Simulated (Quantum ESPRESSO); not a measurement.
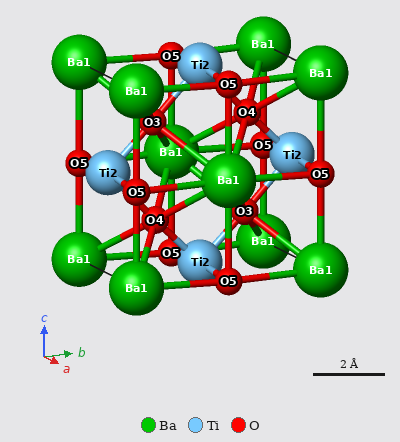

Figure 1. The structure (ball-and-stick view of the cell 2 times as large as that of the calculation, set on its symmetry axes, seen slightly off an axis; atoms are numbered from 1 in the order of the input). An atom can appear more than once, as a periodic image.

BaTiO3: band-structure run (part 1 of 3)

- system: BaTiO3 (5 atoms in the cell)
- method: Kohn-Sham DFT of a periodic cell, LDA, GBRV 1.5 LDA, no spin polarisation (Quantum ESPRESSO 7.5)

The structure derives from an entry of the Crystallography Open Database.

### The program's output
```
This program is part of the open-source Quantum ESPRESSO suite
     for quantum simulation of materials; please cite
         "P. Giannozzi et al., J. Phys.:Condens. Matter 21 395502 (2009);
         "P. Giannozzi et al., J. Phys.:Condens. Matter 29 465901 (2017);
         "P. Giannozzi et al., J. Chem. Phys. 152 154105 (2020);
          URL
     in publications or presentations arising from this work. More details at

     Message from routine setup:
     using ibrav=0 with symmetry is DISCOURAGED, use correct ibrav instead

     K-points division:     npool     =       2
     Subspace diagonalization in iterative solution of the eigenvalue problem:
     a serial algorithm will be used

     G-vector sticks info
     --------------------
     sticks:   dense  smooth     PW     G-vecs:    dense   smooth      PW
     Sum        1637     817    241                50085    17725    2921

     Using Slab Decomposition

     bravais-lattice index     =            0
     lattice parameter (alat)  =       8.0000  a.u.
     unit-cell volume          =     434.1688 (a.u.)^3
     number of atoms/cell      =            5
     number of atomic types    =            3
     number of electrons       =        40.00
     number of Kohn-Sham states=           28
     kinetic-energy cutoff     =      45.0000  Ry
     charge density cutoff     =     360.0000  Ry
     scf convergence threshold =      1.0E-09
     mixing beta               =       0.5000
     number of iterations used =            8  plain     mixing
     Exchange-correlation= SLA  PZ   NOGX NOGC
                           (   1   1   0   0   0   0   0)

     celldm(1)=   8.000000  celldm(2)=   0.000000  celldm(3)=   0.000000
     celldm(4)=   0.000000  celldm(5)=   0.000000  celldm(6)=   0.000000

     crystal axes: (cart. coord. in units of alat)
               a(1) = (   0.941438   0.000000   0.000000 )
               a(2) = (   0.000000   0.670121   0.672069 )
               a(3) = (   0.000000  -0.670121   0.672069 )

     reciprocal axes: (cart. coord. in units 2 pi/alat)
               b(1) = (  1.062205  0.000000 -0.000000 )
               b(2) = ( -0.000000  0.746134  0.743971 )
               b(3) = (  0.000000 -0.746134  0.743971 )

     PseudoPot. # 1 for Ba read from file:
     ba_lda_v1.uspp.F.UPF
     Pseudo is Ultrasoft + core correction, Zval = 10.0
     Generated by new atomic code, or converted to UPF format
     Using radial grid of  907 points,  7 beta functions with:
                l(1) =   0
                l(2) =   0
                l(3) =   1
                l(4) =   1
                l(5) =   2
                l(6) =   2
                l(7) =   3
     Q(r) pseudized with  6 coefficients,  rinner =    1.700   1.700   1.700
                                                       1.700   1.700   1.700
                                                       1.700

     PseudoPot. # 2 for Ti read from file:
     ti_lda_v1.4.uspp.F.UPF
     Pseudo is Ultrasoft + core correction, Zval = 12.0
     Generated by new atomic code, or converted to UPF format
     Using radial grid of  851 points,  6 beta functions with:
                l(1) =   0
                l(2) =   0
                l(3) =   1
                l(4) =   1
                l(5) =   2
                l(6) =   2
     Q(r) pseudized with  6 coefficients,  rinner =    1.000   1.000   1.000
                                                       1.000   1.000

     PseudoPot. # 3 for O  read from file:
     o_lda_v1.2.uspp.F.UPF
     Pseudo is Ultrasoft + core correction, Zval =  6.0
     Generated by new atomic code, or converted to UPF format
     Using radial grid of  737 points,  5 beta functions with:
                l(1) =   0
                l(2) =   0
                l(3) =   1
                l(4) =   1
                l(5) =   2
     Q(r) pseudized with  8 coefficients,  rinner =    0.900   0.900   0.900
                                                       0.900   0.900

     atomic species   valence    mass     pseudopotential
     Ba               10.00   137.32700     Ba( 1.00)
     Ti               12.00    47.86700     Ti( 1.00)
     O                 6.00    15.99900     O ( 1.00)

      4 Sym. Ops. (no inversion) found

   Cartesian axes

     site n.     atom                  positions (alat units)
         1        Ba     tau(   1) = (   0.0000000   0.0000000   0.0000000  )
         2        Ti     tau(   2) = (   0.4707190   0.0000000   0.6887366  )
         3        O      tau(   3) = (   0.4707190   0.3260806   1.0061415  )
         4        O      tau(   4) = (   0.4707190  -0.3260806   1.0061415  )
         5        O      tau(   5) = (   0.0000000   0.0000000   0.6551331  )

     number of k points=    64  Fermi-Dirac smearing, width (Ry)=  0.0037
                       cart. coord. in units 2pi/alat
        k(    1) = (   0.0000000   0.0000000   0.0000000), wk =   0.0058309
        k(    2) = (   0.0000000  -0.1065906   0.1062816), wk =   0.0233236
        k(    3) = (   0.0000000  -0.2131813   0.2125631), wk =   0.0233236
        k(    4) = (   0.0000000  -0.3197719   0.3188447), wk =   0.0233236
        k(    5) = (   0.0000000  -0.0000000   0.2125631), wk =   0.0116618
        k(    6) = (   0.0000000  -0.1065906   0.3188447), wk =   0.0233236
        k(    7) = (   0.0000000  -0.2131813   0.4251262), wk =   0.0233236
        k(    8) = (   0.0000000   0.4263625  -0.2125631), wk =   0.0233236
        k(    9) = (   0.0000000   0.3197719  -0.1062816), wk =   0.0233236
        k(   10) = (   0.0000000   0.2131813  -0.0000000), wk =   0.0116618
        k(   11) = (   0.0000000  -0.0000000   0.4251262), wk =   0.0116618
        k(   12) = (   0.0000000  -0.1065906   0.5314078), wk =   0.0233236
        k(   13) = (   0.0000000   0.5329532  -0.1062816), wk =   0.0233236
        k(   14) = (   0.0000000   0.4263625   0.0000000), wk =   0.0116618
        k(   15) = (   0.0000000   0.0000000   0.6376894), wk =   0.0116618
        k(   16) = (   0.0000000   0.6395438  -0.0000000), wk =   0.0116618
        k(   17) = (   0.1517436   0.0000000   0.0000000), wk =   0.0116618
        k(   18) = (   0.1517436  -0.1065906   0.1062816), wk =   0.0466472
        k(   19) = (   0.1517436  -0.2131813   0.2125631), wk =   0.0466472
        k(   20) = (   0.1517436  -0.3197719   0.3188447), wk =   0.0466472
        k(   21) = (   0.1517436  -0.0000000   0.2125631), wk =   0.0233236
        k(   22) = (   0.1517436  -0.1065906   0.3188447), wk =   0.0466472
        k(   23) = (   0.1517436  -0.2131813   0.4251262), wk =   0.0466472
        k(   24) = (   0.1517436   0.4263625  -0.2125631), wk =   0.0466472
        k(   25) = (   0.1517436   0.3197719  -0.1062816), wk =   0.0466472
        k(   26) = (   0.1517436   0.2131813  -0.0000000), wk =   0.0233236
        k(   27) = (   0.1517436  -0.0000000   0.4251262), wk =   0.0233236
        k(   28) = (   0.1517436  -0.1065906   0.5314078), wk =   0.0466472
        k(   29) = (   0.1517436   0.5329532  -0.1062816), wk =   0.0466472
        k(   30) = (   0.1517436   0.4263625   0.0000000), wk =   0.0233236
        k(   31) = (   0.1517436   0.0000000   0.6376894), wk =   0.0233236
        k(   32) = (   0.1517436   0.6395438  -0.0000000), wk =   0.0233236
        k(   33) = (   0.3034871   0.0000000   0.0000000), wk =   0.0116618
        k(   34) = (   0.3034871  -0.1065906   0.1062816), wk =   0.0466472
        k(   35) = (   0.3034871  -0.2131813   0.2125631), wk =   0.0466472
        k(   36) = (   0.3034871  -0.3197719   0.3188447), wk =   0.0466472
        k(   37) = (   0.3034871  -0.0000000   0.2125631), wk =   0.0233236
        k(   38) = (   0.3034871  -0.1065906   0.3188447), wk =   0.0466472
        k(   39) = (   0.3034871  -0.2131813   0.4251262), wk =   0.0466472
        k(   40) = (   0.3034871   0.4263625  -0.2125631), wk =   0.0466472
        k(   41) = (   0.3034871   0.3197719  -0.1062816), wk =   0.0466472
        k(   42) = (   0.3034871   0.2131813  -0.0000000), wk =   0.0233236
        k(   43) = (   0.3034871  -0.0000000   0.4251262), wk =   0.0233236
        k(   44) = (   0.3034871  -0.1065906   0.5314078), wk =   0.0466472
        k(   45) = (   0.3034871   0.5329532  -0.1062816), wk =   0.0466472
        k(   46) = (   0.3034871   0.4263625   0.0000000), wk =   0.0233236
        k(   47) = (   0.3034871   0.0000000   0.6376894), wk =   0.0233236
        k(   48) = (   0.3034871   0.6395438  -0.0000000), wk =   0.0233236
        k(   49) = (   0.4552307   0.0000000   0.0000000), wk =   0.0116618
        k(   50) = (   0.4552307  -0.1065906   0.1062816), wk =   0.0466472
        k(   51) = (   0.4552307  -0.2131813   0.2125631), wk =   0.0466472
        k(   52) = (   0.4552307  -0.3197719   0.3188447), wk =   0.0466472
        k(   53) = (   0.4552307  -0.0000000   0.2125631), wk =   0.0233236
        k(   54) = (   0.4552307  -0.1065906   0.3188447), wk =   0.0466472
        k(   55) = (   0.4552307  -0.2131813   0.4251262), wk =   0.0466472
        k(   56) = (   0.4552307   0.4263625  -0.2125631), wk =   0.0466472
        k(   57) = (   0.4552307   0.3197719  -0.1062816), wk =   0.0466472
        k(   58) = (   0.4552307   0.2131813  -0.0000000), wk =   0.0233236
        k(   59) = (   0.4552307  -0.0000000   0.4251262), wk =   0.0233236
        k(   60) = (   0.4552307  -0.1065906   0.5314078), wk =   0.0466472
        k(   61) = (   0.4552307   0.5329532  -0.1062816), wk =   0.0466472
        k(   62) = (   0.4552307   0.4263625   0.0000000), wk =   0.0233236
        k(   63) = (   0.4552307   0.0000000   0.6376894), wk =   0.0233236
        k(   64) = (   0.4552307   0.6395438  -0.0000000), wk =   0.0233236

     Dense  grid:    50085 G-vectors     FFT dimensions: (  45,  45,  45)

     Smooth grid:    17725 G-vectors     FFT dimensions: (  36,  36,  36)

     Check: negative core charge=   -0.000007

     Initial potential from superposition of free atoms

     starting charge      38.9872, renormalised to      40.0000

     negative rho (up, down):  1.012E-01 0.000E+00
     Starting wfcs are   35 randomized atomic wfcs

     Self-consistent Calculation

     iteration #  1     ecut=    45.00 Ry     beta= 0.50
     Davidson diagonalization with overlap
     ethr =  1.00E-02,  avg # of iterations =  2.0

     negative rho (up, down):  9.547E-02 0.000E+00

     total energy              =    -286.90222813 Ry
     estimated scf accuracy    <       0.71558457 Ry

     iteration #  2     ecut=    45.00 Ry     beta= 0.50
     Davidson diagonalization with overlap
     ethr =  1.79E-03,  avg # of iterations =  2.0

     negative rho (up, down):  9.418E-02 0.000E+00

     total energy              =    -286.66244150 Ry
     estimated scf accuracy    <       3.21200362 Ry

     iteration #  3     ecut=    45.00 Ry     beta= 0.50
     Davidson diagonalization with overlap
     ethr =  1.79E-03,  avg # of iterations =  2.0

     negative rho (up, down):  9.255E-02 0.000E+00

     total energy              =    -287.20344734 Ry
     estimated scf accuracy    <       0.11066712 Ry

     iteration #  4     ecut=    45.00 Ry     beta= 0.50
     Davidson diagonalization with overlap
     ethr =  2.77E-04,  avg # of iterations =  1.3

     negative rho (up, down):  9.048E-02 0.000E+00

     total energy              =    -287.19878110 Ry
     estimated scf accuracy    <       0.02952388 Ry

     iteration #  5     ecut=    45.00 Ry     beta= 0.50
     Davidson diagonalization with overlap
     ethr =  7.38E-05,  avg # of iterations =  2.6

     negative rho (up, down):  9.033E-02 0.000E+00

     total energy              =    -287.20371658 Ry
     estimated scf accuracy    <       0.00049215 Ry

     iteration #  6     ecut=    45.00 Ry     beta= 0.50
     Davidson diagonalization with overlap
     c_bands:  1 eigenvalues not converged
     c_bands:  1 eigenvalues not converged
     ethr =  1.23E-06,  avg # of iterations =  7.2

     negative rho (up, down):  9.024E-02 0.000E+00

     total energy              =    -287.20380259 Ry
     estimated scf accuracy    <       0.00015134 Ry

     iteration #  7     ecut=    45.00 Ry     beta= 0.50
     Davidson diagonalization with overlap
     ethr =  3.78E-07,  avg # of iterations =  2.3

     negative rho (up, down):  9.021E-02 0.000E+00

     total energy              =    -287.20382716 Ry
     estimated scf accuracy    <       0.00000568 Ry

     iteration #  8     ecut=    45.00 Ry     beta= 0.50
     Davidson diagonalization with overlap
     ethr =  1.42E-08,  avg # of iterations =  2.0

     negative rho (up, down):  9.022E-02 0.000E+00

     total energy              =    -287.20382874 Ry
     estimated scf accuracy    <       0.00000259 Ry

     iteration #  9     ecut=    45.00 Ry     beta= 0.50
     Davidson diagonalization with overlap
     ethr =  6.47E-09,  avg # of iterations =  1.0

     negative rho (up, down):  9.022E-02 0.000E+00

     total energy              =    -287.20382916 Ry
     estimated scf accuracy    <       0.00000002 Ry

     iteration # 10     ecut=    45.00 Ry     beta= 0.50
     Davidson diagonalization with overlap
     ethr =  5.77E-11,  avg # of iterations =  2.3

     negative rho (up, down):  9.022E-02 0.000E+00

     total energy              =    -287.20382916 Ry
     estimated scf accuracy    <          3.2E-09 Ry

     iteration # 11     ecut=    45.00 Ry     beta= 0.50
     Davidson diagonalization with overlap
     ethr =  8.01E-12,  avg # of iterations =  1.8

     negative rho (up, down):  9.022E-02 0.000E+00

     End of self-consistent calculation

          k = 0.0000 0.0000 0.0000 (  2189 PWs)   bands (ev):

   -45.9055 -22.4687 -22.4666 -22.4522 -14.6471  -6.5651  -5.8587  -5.8433
     0.1792   0.1850   0.2024   7.6820   7.6821   7.6834   8.7340   8.7900
     8.8446   9.6287   9.7386   9.7843  11.7766  11.8403  12.0039  14.0696
    14.1181  14.9120  15.0090  17.1602

          k = 0.0000-0.1066 0.1063 (  2193 PWs)   bands (ev):

   -45.9054 -22.4772 -22.4671 -22.4518 -14.6253  -6.5802  -5.8561  -5.8231
     0.2119   0.2338   0.2728   7.3486   7.6219   7.6230   8.4781   8.5792
     8.7245   9.2923   9.5225   9.6520  11.8856  12.1975  12.2787  14.1049
    14.5937  15.2769  15.3880  17.6443

          k = 0.0000-0.2132 0.2126 (  2213 PWs)   bands (ev):

   -45.9051 -22.4983 -22.4662 -22.4509 -14.5753  -6.6781  -5.8269  -5.7213
     0.2832   0.3066   0.4714   6.6236   7.4259   7.4277   8.1094   8.2674
     8.4292   8.5643   9.3194   9.4174  11.9586  12.9065  12.9564  14.1053
    15.4321  16.1274  16.3294  18.3696

          k = 0.0000-0.3198 0.3188 (  2216 PWs)   bands (ev):

   -45.9048 -22.5151 -22.4655 -22.4501 -14.5343  -6.7925  -5.8102  -5.5814
     0.3428   0.3675   0.6285   6.0662   7.2186   7.2223   7.8826   8.0827
     8.1253   8.2924   9.1775   9.2594  12.0058  13.4278  13.4593  14.1032
    15.9473  16.8622  17.3245  18.2464

          k = 0.0000-0.0000 0.2126 (  2199 PWs)   bands (ev):
```

Time and hardware: the LDA band structure behind this (5 atoms in its input) needed 85 s on 2 MPI ranks of Intel Xeon Platinum 8259CL (Skylake/Cascade Lake). The host was shared, so the time is rough.
